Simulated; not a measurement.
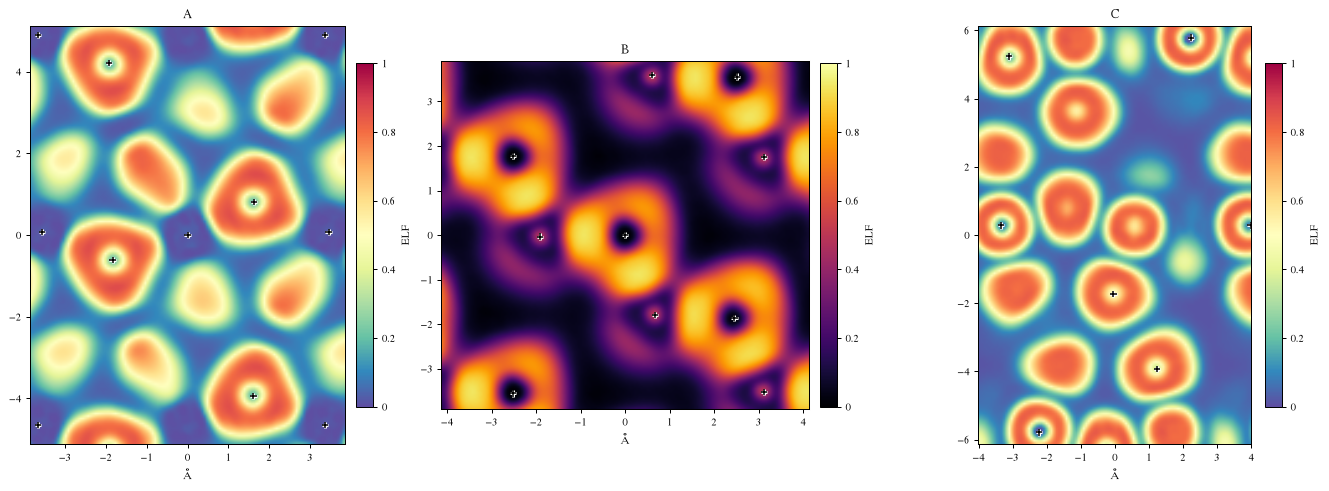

The electron localisation function of 3 systems, each on a plane through atoms (crosses mark nuclei in the plane).

Method: DFT PBEsol, scalar-relativistic, plane waves, PAW.

System 1: ZrO$_{2}$, the (101) plane of the calculation cell. Space group P2₁/c; a cell that goes back to a database of computed crystals (as listed there, or changed since), not necessarily the ambient phase.

```yaml
crystal:
  lattice:
    - [-4.25119, 0.00000, -5.21496]
    - [5.12821, 5.21126, -0.00738]
    - [5.12821, -5.21126, -0.00738]
  atoms:
    - { symbol: Zr, position: [0.20939, 0.44448, 0.48772] }
    - { symbol: Zr, position: [0.20939, 0.94448, 0.98772] }
    - { symbol: Zr, position: [0.70939, 0.48772, 0.94448] }
    - { symbol: Zr, position: [0.70939, 0.98772, 0.44448] }
    - { symbol: Zr, position: [0.29061, 0.01228, 0.55552] }
    - { symbol: Zr, position: [0.29061, 0.51228, 0.05552] }
    - { symbol: Zr, position: [0.79061, 0.05552, 0.01228] }
    - { symbol: Zr, position: [0.79061, 0.55552, 0.51228] }
    - { symbol: O, position: [0.15875, 0.69610, 0.53267] }
    - { symbol: O, position: [0.15875, 0.19610, 0.03267] }
    - { symbol: O, position: [0.65875, 0.03267, 0.69610] }
    - { symbol: O, position: [0.65875, 0.53267, 0.19610] }
    - { symbol: O, position: [0.97966, 0.39438, 0.13666] }
    - { symbol: O, position: [0.97966, 0.89438, 0.63666] }
    - { symbol: O, position: [0.52034, 0.36334, 0.60562] }
    - { symbol: O, position: [0.52034, 0.86334, 0.10562] }
    - { symbol: O, position: [0.47966, 0.13666, 0.89438] }
    - { symbol: O, position: [0.47966, 0.63666, 0.39438] }
    - { symbol: O, position: [0.02034, 0.10562, 0.36334] }
    - { symbol: O, position: [0.02034, 0.60562, 0.86334] }
    - { symbol: O, position: [0.34125, 0.46733, 0.80390] }
    - { symbol: O, position: [0.34125, 0.96733, 0.30390] }
    - { symbol: O, position: [0.84125, 0.80390, 0.96733] }
    - { symbol: O, position: [0.84125, 0.30390, 0.46733] }
```

System 2: Al$_{16}$O$_{23}$ (cell charge +2, with a compensating background) (cell with a defect), the (101) plane of the calculation cell. The program warned that a starting moment wasn't kept; spin-polarised, but the moments vanished.

```yaml
crystal:
  lattice:
    - [4.77386, 2.75619, -4.33829]
    - [0.00000, -5.51238, -4.33829]
    - [-4.77386, 2.75619, -4.33829]
  atoms:
    - { symbol: Al, position: [0.85894, 0.34045, 0.35328] }
    - { symbol: Al, position: [0.35156, 0.35404, 0.85488] }
    - { symbol: Al, position: [0.35214, 0.85391, 0.35273] }
    - { symbol: Al, position: [0.87138, 0.86234, 0.84852] }
    - { symbol: Al, position: [0.64556, 0.14544, 0.14887] }
    - { symbol: Al, position: [0.14716, 0.15903, 0.64150] }
    - { symbol: Al, position: [0.14771, 0.64556, 0.14830] }
    - { symbol: Al, position: [0.65192, 0.63713, 0.62905] }
    - { symbol: Al, position: [0.32151, 0.86518, 0.84186] }
    - { symbol: Al, position: [0.85697, 0.85759, 0.35573] }
    - { symbol: Al, position: [0.85055, 0.35271, 0.85585] }
    - { symbol: Al, position: [0.35434, 0.35006, 0.34943] }
    - { symbol: Al, position: [0.14471, 0.64189, 0.64347] }
    - { symbol: Al, position: [0.65857, 0.63429, 0.17893] }
    - { symbol: Al, position: [0.64459, 0.14677, 0.64989] }
    - { symbol: Al, position: [0.15101, 0.14941, 0.14610] }
    - { symbol: O, position: [0.09929, 0.74974, 0.40115] }
    - { symbol: O, position: [0.09598, 0.25179, 0.90179] }
    - { symbol: O, position: [0.59865, 0.24769, 0.40445] }
    - { symbol: O, position: [0.59905, 0.89519, 0.24764] }
    - { symbol: O, position: [0.09667, 0.90891, 0.73431] }
    - { symbol: O, position: [0.09908, 0.40221, 0.24930] }
    - { symbol: O, position: [0.59582, 0.41007, 0.75656] }
    - { symbol: O, position: [0.40187, 0.09785, 0.75182] }
    - { symbol: O, position: [0.90468, 0.09553, 0.24998] }
    - { symbol: O, position: [0.89090, 0.60434, 0.75891] }
    - { symbol: O, position: [0.40801, 0.59781, 0.24991] }
    - { symbol: O, position: [0.25053, 0.90166, 0.09243] }
    - { symbol: O, position: [0.74153, 0.89514, 0.60954] }
    - { symbol: O, position: [0.74862, 0.40162, 0.09857] }
    - { symbol: O, position: [0.25046, 0.40394, 0.59575] }
    - { symbol: O, position: [0.74387, 0.08940, 0.90462] }
    - { symbol: O, position: [0.25114, 0.09726, 0.40136] }
    - { symbol: O, position: [0.25280, 0.60428, 0.90138] }
    - { symbol: O, position: [0.76613, 0.59056, 0.40377] }
    - { symbol: O, position: [0.40350, 0.24974, 0.09694] }
    - { symbol: O, position: [0.89924, 0.24974, 0.60120] }
    - { symbol: O, position: [0.89575, 0.74957, 0.09155] }
    - { symbol: O, position: [0.40888, 0.74991, 0.60468] }
```

System 3: Si$_{15}$C$_{16}$ (cell charge −4, with a compensating background) (cell with a defect), the (010) plane of the calculation cell. The program warned that a starting moment wasn't kept; spin-polarised, but the moments vanished.

```
Si C
1.0
     4.35679    4.35679   -4.35679
    -4.35679   -4.35679   -4.35679
    -4.35679    4.35679    4.35679
Si C
15 16
Cartesian
  1.0641 1.0650 -3.2972
  -1.0865 -1.0855 -7.6230
  -1.0864 3.2713 -3.2661
  -3.2370 -1.0545 -1.1156
  -1.1174 1.0650 -1.1157
  -3.2370 -1.1165 -5.4167
  -1.0554 1.0651 -5.4166
  -3.2370 -3.2360 -3.2972
  -3.2926 3.3023 -1.0599
  -1.0554 5.4775 -1.1156
  1.0641 5.4776 -3.2351
  -5.4432 -1.0855 -3.2661
  -3.2370 1.0651 -3.2351
  1.0642 7.5971 -1.1156
  -5.4743 1.1208 -1.0598
  -2.2642 0.0922 -2.0884
  -0.0092 2.1925 -2.1889
  -2.1636 -0.0082 -6.5440
  -2.1636 4.3501 -2.1889
  -0.0092 4.3502 -4.3434
  -2.1652 2.1941 0.0134
  -4.3643 -0.0082 -4.3433
  -2.1636 2.1925 -4.3433
  -4.3643 -2.1627 -2.1889
  0.0914 0.0922 -4.4439
  2.1932 2.1940 -4.3450
  0.0914 6.4504 -2.0883
  -6.5220 -0.0082 -2.1889
  -4.3660 2.1941 -2.1873
  -0.0091 -0.0082 -8.7017
  -2.2641 -2.2631 -4.4438
```

Question: Match each panel to its system.

Answer: Panel A is system 2, Al$_{16}$O$_{23}$: the plane holds Al and O. Al–O (1.82 Å): the ELF peaks at about 0.85 in the valence shell of O, 0.7 Å from its nucleus, and is about 0.80 at the midpoint. Panel B is system 3, Si$_{15}$C$_{16}$: the plane holds Si and C. Si–C (1.79 Å): the ELF peaks at about 0.90 between the atoms; localised, covalent bonding. Panel C is system 1, ZrO$_{2}$: the plane holds Zr and O.

Wall times: PBEsol single point (24 atoms), 1.1 s; PBEsol relaxation (2 runs, 31 to 39 atoms), 12 to 16 s each. They ran on 8 threads of Intel Xeon Platinum 8581C (Emerald Rapids). Launch command: `dft run input.yaml --threads 8 --pin off --max-ram 16384MiB --backend cpu --events-out ev --progress --plain --runs-dir out`. Each time covers all that its run computed. The hosts were shared with other jobs. The program was a development build.
